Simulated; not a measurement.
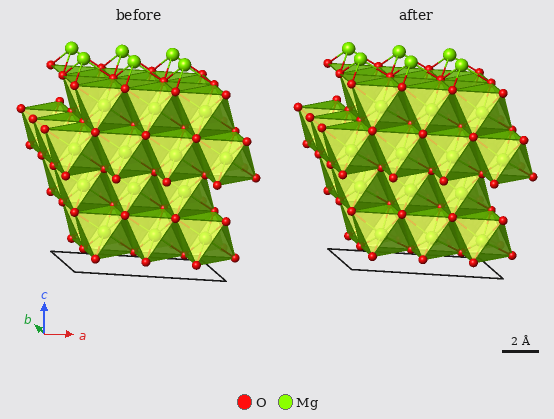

The structure of a slab of composition MgO (cut from the Fm-3m phase) before (left) and after (right) a relaxation, at one scale.

Style: polyhedral. Shown: the 3 × 2 repeat of the cell, outlined in the plane, without the vacuum, from a free direction.

Case: (1 1 1) slab, atoms relaxed. The slab is the (1 1 1) face of MgO.

These are results of DFT r2SCAN, scalar-relativistic, plane waves, PAW, not measurements. Set-up: plane-wave cutoff 500 eV; k-point mesh 9 × 9 × 1; occupations gaussian; smearing width 0.05 eV; no spin polarisation; dipole correction; atoms relaxed in a fixed cell; force threshold 0.02 eV/Å; at most 60 steps.

Q: What changed between the two?

A: After 6 geometry steps the energy has fallen by 0.389 eV per cell of the calculation. The largest force component goes from 1.4 to 0.013 eV/Å. The largest moves relative to the structure's centre, 0.15 Å, are those of O and Mg atoms. Largest moves by element: Mg 0.15 Å, O 0.14 Å. The cell stays as it was. Among the contacts that change: Mg–O 2.102 → 1.950 Å, Mg–O 2.102 → 2.227 Å, Mg–O 2.102 → 2.206 Å, Mg–O 2.102 → 2.011 Å. Among the angles between lasting bonds that change: O–Mg–O 180.0° → 168.7°, Mg–O–Mg 90.0° → 99.4°, O–Mg–O 90.0° → 99.4°. The run may lie on a higher electronic state than the lowest, so the end point isn't shown to be the ground-state structure. The run took of the order of 8 core-minutes on a shared host.
